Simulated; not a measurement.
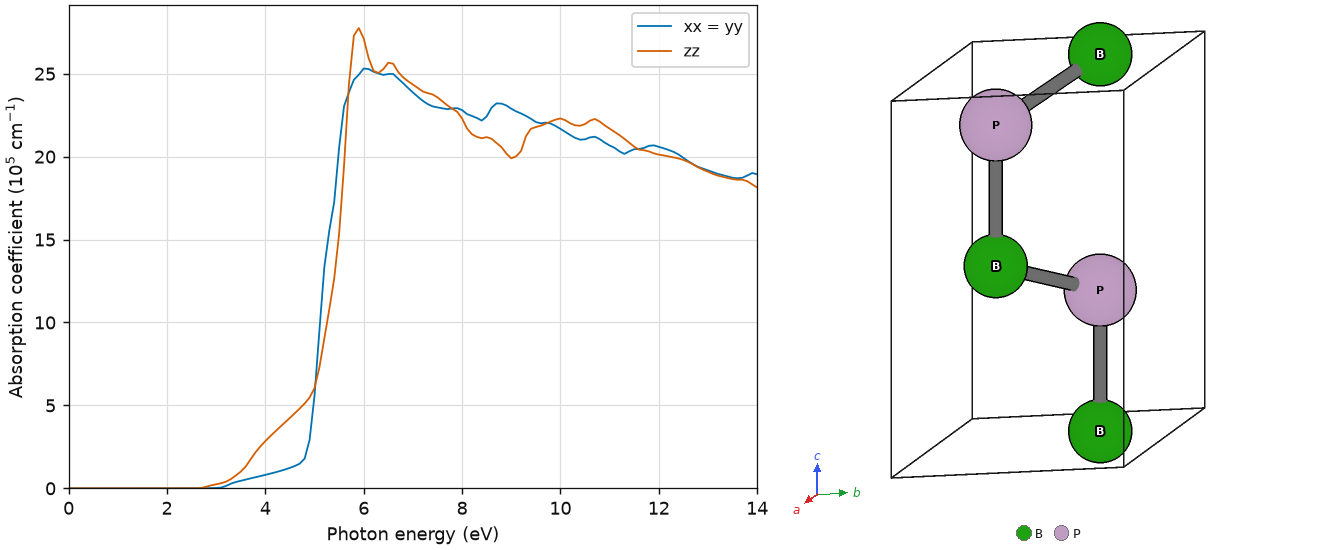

Optical absorption coefficient from interband transitions, 18×18×8 mesh, 0.1 eV broadening. The structure is drawn too.

Input of the run:

```
crystal:
  lattice:
    - [3.199743521, 0.0, 0.0]
    - [-1.5998717605, 2.7710591747, 0.0]
    - [0.0, 0.0, 5.3056159549]
  atoms:
    - { symbol: B, position: [0.6666666667, 0.3333333333, 0.5003791149] }
    - { symbol: B, position: [0.3333333333, 0.6666666667, 0.0003791149] }
    - { symbol: P, position: [0.6666666667, 0.3333333333, 0.8746208851] }
    - { symbol: P, position: [0.3333333333, 0.6666666667, 0.3746208851] }
basis:
  ecutwfc: 420
kpoints:
  mp_grid: { grid: [12, 12, 6] }
hamiltonian:
  xc: pbe
scf:
  occupations: { method: gaussian, width: 0.01 }
  n_extra_bands: 16
output:
  eigenvalues: true
  optics: { e_range: [0, 14], sigma: 0.1, nscf_kmesh: { grid: [18, 18, 8] } }
checkpoint:
  read: start.run
  write: ck
  compress: false
  write_wavefunctions: false
  write_every: 100000
```

Run as:
```bash
dft run input.yaml --threads 1 --pin off --max-ram 3072MiB --backend cpu --events-out ev --progress --plain --runs-dir out
```

**Where does absorption set in?**

The smallest direct gap is 2.74 eV; the absorption coefficient reaches a twentieth of its peak at about 3.9 eV, so absorption builds up slowly above the gap.

**What does the number of distinct curves say about the crystal?**

Two diagonal components agree and the third differs: the response is uniaxial.

**Does it absorb visible light at this level?**

It absorbs visible light at this level: direct transitions start within the visible range (semilocal gaps are too small, so the true onset lies higher).

**Where are the main peaks of the absorption coefficient?**

The most prominent peaks of the absorption coefficient (xx = yy) lie at 6.0 eV (25), heights in 10⁵ cm⁻¹. For zz they lie at 5.9 eV (28).

Independent particles: no excitons or local fields.

Run time: the PBE single point behind this (4 atoms in its input) took 57 s on one thread of AMD EPYC 9R45 (Zen 5), with a peak memory of 0.94 GiB. The host was shared, so the time is rough. The program was a development build.
